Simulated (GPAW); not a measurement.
System: GeSe, space group Pnma (No. 62), 8 atoms in the cell.

```cif
data_structure
_symmetry_space_group_name_H-M 'P 1'
_symmetry_Int_Tables_number 1
_cell_length_a 10.7900
_cell_length_b 3.8200
_cell_length_c 4.3800
_cell_angle_alpha 90.000
_cell_angle_beta 90.000
_cell_angle_gamma 90.000
_cell_volume 180.53
loop_
_atom_site_label
_atom_site_type_symbol
_atom_site_fract_x
_atom_site_fract_y
_atom_site_fract_z
_atom_site_occupancy
Se1 Se 0.14800 0.25000 0.50300 1
Se2 Se 0.64800 0.25000 0.99700 1
Se3 Se 0.35200 0.75000 0.00300 1
Se4 Se 0.85200 0.75000 0.49700 1
Ge1 Ge 0.87900 0.25000 0.10600 1
Ge2 Ge 0.37900 0.25000 0.39400 1
Ge3 Ge 0.62100 0.75000 0.60600 1
Ge4 Ge 0.12100 0.75000 0.89400 1
```

Method: mBEEF, GPAW PAW data sets (gpaw-data 1.2.1), spin-orbit coupling, no magnetisation, 2×4×4 k mesh, 600 eV cutoff, Fermi-Dirac smearing of 0.05 eV (GPAW).

What will the band structure look like? The path is Γ–X–S–Y–Γ–Z–U–R–T–Z|Y–T|U–X|S–R.

The bands leave a gap. The gap along this path is 0.89 eV, from the valence-band top between Y and Γ to the conduction-band bottom at Γ; the smallest direct gap, at Γ, is only slightly larger at 0.94 eV. At Γ the top valence band lies only 0.05 eV lower. The top valence band spans 1.6 eV and the lowest conduction band 2.4 eV. The direct gaps are 4.82 eV at S, 3.04 eV at Z and 2.67 eV at X.

The k mesh is coarse. Spin-orbit coupling was added after a scalar SCF, so levels and gaps hold it while energy, forces, pressure and moments don't. This program's spin-orbit splittings come out too wide for heavy elements. The PAW data sets were made with another functional. In reduced coordinates of the cell that was run, X is (0, 0.5, 0), S is (0, 0.5, 0.5), Y is (0, 0, 0.5), Z is (0.5, 0, 0), U is (0.5, 0.5, 0), R is (0.5, 0.5, 0.5) and T is (0.5, 0, 0.5).

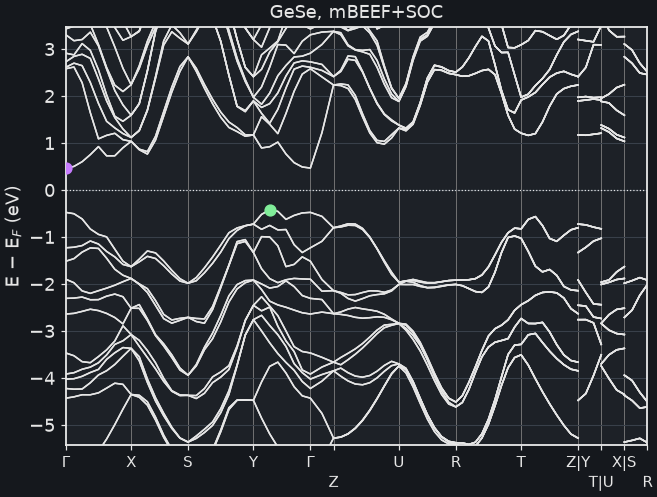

Band structure. Energies are counted from the Fermi level.

The mBEEF band structure behind this (8 atoms in its input) took 5.8 min of wall time on one thread of AMD EPYC 9R45 (Zen 5). The host was shared, so the time is rough.
